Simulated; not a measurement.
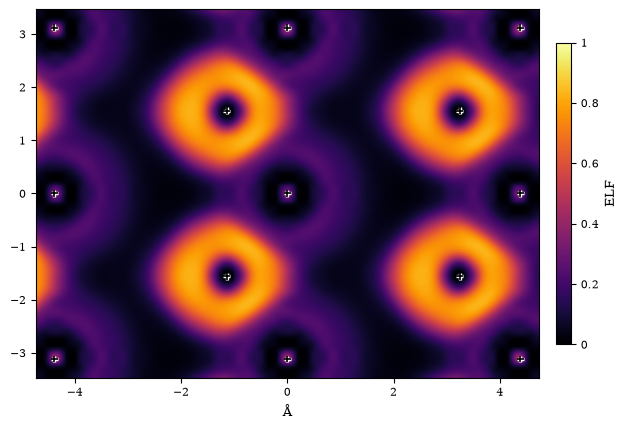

The electron localisation function on a plane through atoms (crosses mark nuclei in the plane).

The calculation used an electronic-structure code, DFT LDA, scalar-relativistic, plane waves, PAW.

Candidates:
A. Te$_{2}$Mo, a = 6.28 Å, b = 3.35 Å, c = 36.14 Å, α = 90.00°, β = 90.01°, γ = 90.00°. Space group P2₁/m; a cell that goes back to a database of computed crystals (as listed there, or changed since), not necessarily the ambient phase; computed without spin polarisation.
B. AlGaN$_{2}$, a = 3.12 Å, b = 4.38 Å, c = 6.23 Å, α = 90.00°, β = 90.00°, γ = 90.00°. Space group P-4m2; a cell that goes back to a database of computed crystals (as listed there, or changed since), not necessarily the ambient phase.

**Which candidate gave the map?**

Candidate B: AlGaN$_{2}$ on the (100) plane of the calculation cell, which holds Ga and N. Ga–N (1.93 Å): the ELF peaks at about 0.85 in the valence shell of N, 0.7 Å from its nucleus, and is about 0.45 at the midpoint.

Wall time of the runs: LDA single point (8 atoms), 6.7 s on one thread of virtual AMD Turin (Zen 5); LDA cell relaxation (6 atoms), 5.4 min on 2 threads of Arm Neoverse V1. Each time covers all that its run computed. The hosts were shared with other jobs. The program was a development build.
